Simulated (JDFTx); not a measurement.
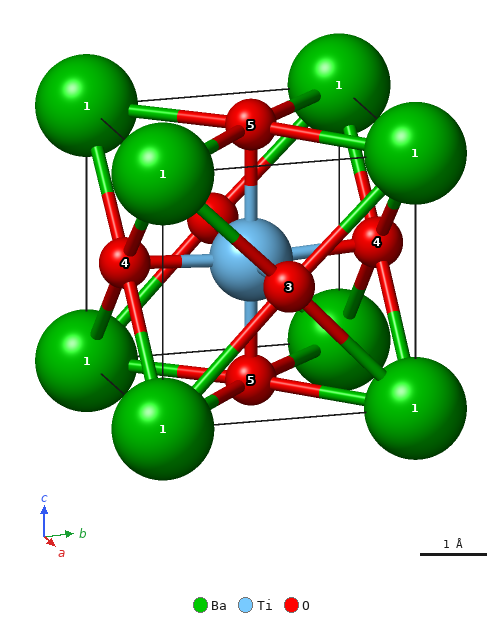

The structure (ball-and-stick view of the cell of the calculation, seen slightly off an axis; atoms are numbered from 1 in the order of the input). An atom can appear more than once, as a periodic image.

**Single-point calculation of BaTiO3**

System: BaTiO3 (P4mm, 5 atoms in the cell).
Method: Kohn-Sham DFT of a periodic cell, PBEsol, PseudoDojo-SR-PBEsol-0.4.1-standard, no spin polarisation (JDFTx 1.7.0 (patched build)).

The structure derives from an entry of the Crystallography Open Database.

### Output
```
*************** JDFTx 1.7.0 (patched build) ***************

Input parsed successfully to the following command list (including defaults):
[... the input with its defaults ...]

---------- Setting up symmetries ----------

Found 16 point-group symmetries of the bravais lattice
Found 8 space-group symmetries with basis
Applied RMS atom displacement 0 bohrs to make symmetries exact.

---------- Initializing the Grid ----------
R =
[      7.55853            0            0  ]
[            0      7.55853            0  ]
[            0            0      7.59292  ]
unit cell volume = 433.794
G =
[   0.831271          0          0  ]
[          0   0.831271          0  ]
[          0          0   0.827506  ]
Minimum fftbox size, Smin = [  64  64  64  ]
Chosen fftbox size, S = [  64  64  64  ]

---------- Initializing tighter grid for wavefunction operations ----------
R =
[      7.55853            0            0  ]
[            0      7.55853            0  ]
[            0            0      7.59292  ]
unit cell volume = 433.794
G =
[   0.831271          0          0  ]
[          0   0.831271          0  ]
[          0          0   0.827506  ]
Minimum fftbox size, Smin = [  48  48  48  ]
Chosen fftbox size, S = [  48  48  48  ]

---------- Exchange Correlation functional ----------
Initalized PBEsol GGA exchange.
Initalized PBEsol GGA correlation.

---------- Setting up pseudopotentials ----------
Width of ionic core gaussian charges (only for fluid interactions / plotting) set to 0

Reading pseudopotential file 'pseudo/Ba.upf':
  'Ba' pseudopotential, 'PBESOL' functional
  Generated using ONCVPSP code by D. R. Hamann
  10 valence electrons, 3 orbitals, 6 projectors, 1001 radial grid points, with lMax = 2
    5S    l: 0   occupation:  2.0   eigenvalue: -1.238581
    5P    l: 1   occupation:  6.0   eigenvalue: -0.688736
    6S    l: 0   occupation:  2.0   eigenvalue: -0.119319
  Core radius for overlap checks: 2.08 bohrs.

Reading pseudopotential file 'pseudo/Ti.upf':
  'Ti' pseudopotential, 'PBESOL' functional
  Generated using ONCVPSP code by D. R. Hamann
  12 valence electrons, 4 orbitals, 6 projectors, 1001 radial grid points, with lMax = 2
    3S    l: 0   occupation:  2.0   eigenvalue: -2.295026
    3P    l: 1   occupation:  6.0   eigenvalue: -1.424955
    3D    l: 2   occupation:  2.0   eigenvalue: -0.157121
    4S    l: 0   occupation:  2.0   eigenvalue: -0.164537
  Core radius for overlap checks: 1.61 bohrs.

Reading pseudopotential file 'pseudo/O.upf':
  'O' pseudopotential, 'PBESOL' functional
  Generated using ONCVPSP code by D. R. Hamann
  6 valence electrons, 2 orbitals, 5 projectors, 936 radial grid points, with lMax = 2
    2S    l: 0   occupation:  2.0   eigenvalue: -0.874950
    2P    l: 1   occupation:  4.0   eigenvalue: -0.329796
  Core radius for overlap checks: 1.39 bohrs.

Initialized 3 species with 5 total atoms.

Folded 1 k-points by 7x7x7 to 343 k-points.

---------- Setting up k-points, bands, fillings ----------
Adding inversion symmetry to k-mesh for non-inversion-symmetric unit cell.
Reduced to 40 k-points under symmetry.
Computing the number of bands and number of electrons
Calculating initial fillings.
nElectrons:  40.000000   nBands: 27   nStates: 40

----- Setting up reduced wavefunction bases (one per k-point) -----
average nbasis = 5639.134 , ideal nbasis = 5639.635

---------- Setting up ewald sum ----------
Optimum gaussian width for ewald sums = 2.309455 bohr.
Real space sum over 729 unit cells with max indices [  4  4  4  ]
Reciprocal space sum over 2197 terms with max indices [  6  6  6  ]

---------- Allocating electronic variables ----------
Initializing wave functions:  linear combination of atomic orbitals
Ba pseudo-atom occupations:   s ( 2 2 )  p ( 6 )
Ti pseudo-atom occupations:   s ( 2 2 )  p ( 6 )  d ( 2 )
O pseudo-atom occupations:   s ( 2 )  p ( 4 )
	FillingsUpdate:  mu: +0.652823354  nElectrons: 40.000000
LCAOMinimize: Iter:   0  F: -131.3525588888061293  |grad|_K:  9.399e-03  alpha:  1.000e+00
	FillingsUpdate:  mu: +0.611301681  nElectrons: 40.000000
LCAOMinimize: Iter:   1  F: -131.6294726992380504  |grad|_K:  8.334e-03  alpha:  9.605e-02  linmin: -2.716e-01  cgtest:  8.384e-01
LCAOMinimize: 	Predicted alpha/alphaT>3.000000, increasing alphaT to 2.881605e-01.
[... 11 lines of inner loops ...]
LCAOMinimize: 	Predicted alpha/alphaT>3.000000, increasing alphaT to 5.742469e-01.
	FillingsUpdate:  mu: +0.511321878  nElectrons: 40.000000
LCAOMinimize: Iter:   7  F: -132.0117785891339111  |grad|_K:  1.928e-06  alpha:  6.912e-01  linmin:  5.951e-05  cgtest: -2.185e-03
LCAOMinimize: Converged (|Delta F|<1.000000e-06 for 2 iters).

-------- Electronic minimization -----------
Will mix electronic density at each iteration.
	FillingsUpdate:  mu: +0.511321878  nElectrons: 40.000000
	FillingsUpdate:  mu: +0.495265367  nElectrons: 40.000000
SCF: Cycle:  0   F: -132.101095306593862   dF: -8.932e-02   |Residual|: 4.864e-01   |deigs|: 6.070e-02
	FillingsUpdate:  mu: +0.425157771  nElectrons: 40.000000
SCF: Cycle:  1   F: -132.269412342272602   dF: -1.683e-01   |Residual|: 1.225e-01   |deigs|: 5.695e-02
	FillingsUpdate:  mu: +0.414540232  nElectrons: 40.000000
SCF: Cycle:  2   F: -132.307291064550981   dF: -3.788e-02   |Residual|: 5.800e-02   |deigs|: 3.194e-02
	FillingsUpdate:  mu: +0.410714807  nElectrons: 40.000000
SCF: Cycle:  3   F: -132.311277057224288   dF: -3.986e-03   |Residual|: 2.366e-02   |deigs|: 5.060e-03
	FillingsUpdate:  mu: +0.411048475  nElectrons: 40.000000
SCF: Cycle:  4   F: -132.311361078941019   dF: -8.402e-05   |Residual|: 1.404e-02   |deigs|: 1.730e-03
	FillingsUpdate:  mu: +0.410162685  nElectrons: 40.000000
SCF: Cycle:  5   F: -132.311625098217405   dF: -2.640e-04   |Residual|: 2.775e-03   |deigs|: 1.124e-03
	FillingsUpdate:  mu: +0.409620302  nElectrons: 40.000000
SCF: Cycle:  6   F: -132.311618715581290   dF: +6.383e-06   |Residual|: 3.866e-03   |deigs|: 5.413e-04
	FillingsUpdate:  mu: +0.409906228  nElectrons: 40.000000
SCF: Cycle:  7   F: -132.311634007571399   dF: -1.529e-05   |Residual|: 4.524e-04   |deigs|: 3.092e-04
	FillingsUpdate:  mu: +0.409956922  nElectrons: 40.000000
SCF: Cycle:  8   F: -132.311634807164893   dF: -7.996e-07   |Residual|: 1.387e-04   |deigs|: 8.354e-05
	FillingsUpdate:  mu: +0.409968265  nElectrons: 40.000000
SCF: Cycle:  9   F: -132.311635290051242   dF: -4.829e-07   |Residual|: 9.085e-05   |deigs|: 1.318e-04
	FillingsUpdate:  mu: +0.409962631  nElectrons: 40.000000
SCF: Cycle: 10   F: -132.311635559683225   dF: -2.696e-07   |Residual|: 3.963e-05   |deigs|: 1.809e-04
	FillingsUpdate:  mu: +0.409964316  nElectrons: 40.000000
SCF: Cycle: 11   F: -132.311635690408707   dF: -1.307e-07   |Residual|: 2.434e-05   |deigs|: 1.799e-04
	FillingsUpdate:  mu: +0.409959593  nElectrons: 40.000000
SCF: Cycle: 12   F: -132.311635751420994   dF: -6.101e-08   |Residual|: 1.175e-05   |deigs|: 2.003e-04
	FillingsUpdate:  mu: +0.409961023  nElectrons: 40.000000
SCF: Cycle: 13   F: -132.311635782702950   dF: -3.128e-08   |Residual|: 1.345e-05   |deigs|: 2.439e-04
	FillingsUpdate:  mu: +0.409960487  nElectrons: 40.000000
SCF: Cycle: 14   F: -132.311635798939818   dF: -1.624e-08   |Residual|: 2.127e-05   |deigs|: 2.472e-04
	FillingsUpdate:  mu: +0.409961381  nElectrons: 40.000000
SCF: Cycle: 15   F: -132.311635806953973   dF: -8.014e-09   |Residual|: 2.186e-05   |deigs|: 2.466e-04
	FillingsUpdate:  mu: +0.409961583  nElectrons: 40.000000
SCF: Cycle: 16   F: -132.311635812115981   dF: -5.162e-09   |Residual|: 1.915e-05   |deigs|: 5.959e-04
	FillingsUpdate:  mu: +0.409961734  nElectrons: 40.000000
SCF: Cycle: 17   F: -132.311635813892934   dF: -1.777e-09   |Residual|: 1.897e-05   |deigs|: 4.951e-04
	FillingsUpdate:  mu: +0.409961940  nElectrons: 40.000000
SCF: Cycle: 18   F: -132.311635814607058   dF: -7.141e-10   |Residual|: 1.798e-05   |deigs|: 4.863e-04
	FillingsUpdate:  mu: +0.409961997  nElectrons: 40.000000
SCF: Cycle: 19   F: -132.311635815003427   dF: -3.964e-10   |Residual|: 1.671e-05   |deigs|: 2.796e-04
SCF: Converged (|Delta E|<1.000000e-09 for 2 iters).

Setting wave functions to eigenvectors of Hamiltonian
Converging empty states (this may take a while): |deigs|: 1.741e-03

# Stress tensor in Cartesian coordinates [Eh/a0^3]:
[  0.000130244            0            0  ]
[            0  0.000130244            0  ]
[            0            0  9.99724e-05  ]

# Ionic positions in lattice coordinates:
ion Ba   0.000000000000000   0.000000000000000   0.000000000000000 1
ion Ti   0.500000000000000   0.500000000000000   0.490000000000000 1
ion O   0.000000000000000   0.500000000000000   0.517000000000000 1
ion O   0.500000000000000   0.000000000000000   0.517000000000000 1
ion O   0.500000000000000   0.500000000000000   0.019000000000000 1

# Forces in Cartesian coordinates:
force Ba   0.000000000000000   0.000000000000000   0.000672398357018 1
force Ti   0.000000000000000   0.000000000000000  -0.003341042776002 1
force O   0.000000000000000   0.000000000000000  -0.002224499735508 1
force O   0.000000000000000   0.000000000000000  -0.002224499735508 1
force O   0.000000000000000   0.000000000000000   0.007114624658188 1

# Energy components:
   Eewald =     -103.4999802274701892
       EH =       29.6583777914561608
     Eloc =      -94.6568494185491573
      Enl =       -3.4407852817374245
      Exc =      -27.7213615884932345
 Exc_core =        4.8820980011867290
       KE =       62.4668649086301571
-------------------------------------
     Etot =     -132.3116358149769667
       TS =        0.0000000000264746
-------------------------------------
        F =     -132.3116358150034273

IonicMinimize: Iter:   0  F: -132.311635815003427  |grad|_K:  2.193e-03
IonicMinimize: None of the convergence criteria satisfied after 0 iterations.

#--- Lowdin population analysis ---
# oxidation-state Ba +1.774
# oxidation-state Ti +1.204
# oxidation-state O -0.881 -0.881 -0.861

Dumping 'run.eigStats' ...
	eMin: -1.691351 at state 0 ( [ +0.000000 +0.000000 +0.000000 ] spin 0 )
	HOMO: +0.373280 at state 39 ( [ +0.428571 +0.428571 +0.428571 ] spin 0 )
	mu  : +0.409966
	LUMO: +0.442305 at state 0 ( [ +0.000000 +0.000000 +0.000000 ] spin 0 )
	eMax: +0.685209 at state 32 ( [ +0.285714 +0.428571 +0.000000 ] spin 0 )
	HOMO-LUMO gap: +0.069025
	Optical gap  : +0.075802 at state 0 ( [ +0.000000 +0.000000 +0.000000 ] spin 0 )
Done!
```

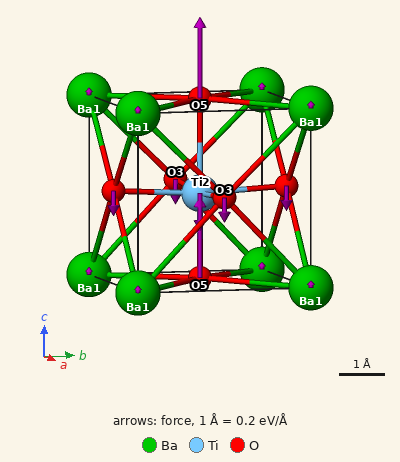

Forces on the atoms as pink arrows (ball-and-stick view of the cell of the calculation, seen slightly off an axis; atoms are numbered from 1 in the order of the input). The largest act on O5 (0.37 eV/Å); Ti2 (0.17 eV/Å); O3, O4 (0.11 eV/Å). The geometry is not a stationary point of this energy.

This output came from the following input.

### Input file
```
lattice \
    7.5585265533     0.0000000000     0.0000000000 \
    0.0000000000     7.5585265533     0.0000000000 \
    0.0000000000     0.0000000000     7.5929195687
coords-type Lattice
ion Ba     0.0000000000     0.0000000000     0.0000000000 1
ion Ti     0.5000000000     0.5000000000     0.4900000000 1
ion O      0.0000000000     0.5000000000     0.5170000000 1
ion O      0.5000000000     0.0000000000     0.5170000000 1
ion O      0.5000000000     0.5000000000     0.0190000000 1

ion-species pseudo/Ba.upf
ion-species pseudo/Ti.upf
ion-species pseudo/O.upf
elec-cutoff 42 336
elec-ex-corr gga-PBEsol
kpoint-folding 7 7 7
elec-smearing Fermi 0.0018374661
elec-n-bands 27
electronic-SCF nIterations 100 energyDiffThreshold 1e-09
electronic-minimize nIterations 30 energyDiffThreshold 1e-7
converge-empty-states yes
forces-output-coords Cartesian

dump-name run.$VAR
dump End Ecomponents EigStats BandEigs Kpoints Forces Stress
```

Command:
```bash
jdftx -c 1 -i BaTiO3.in -o BaTiO3.out
```

### Key numbers

- outcome: converged
- space group (tolerance 0.01 Å): P4mm (99)
- electrons treated: 40
- free energy: −3600.3830 eV
- gap on the k-point mesh: 1.88 eV
- pressure: −3.54 GPa
- largest force (length of the vector): 0.366 eV/Å
- hardware: 1 thread of Intel Xeon (Granite Rapids), 192 GiB of memory available, shared host
- wall time: 3.3 min
- peak memory: 0.41 GiB
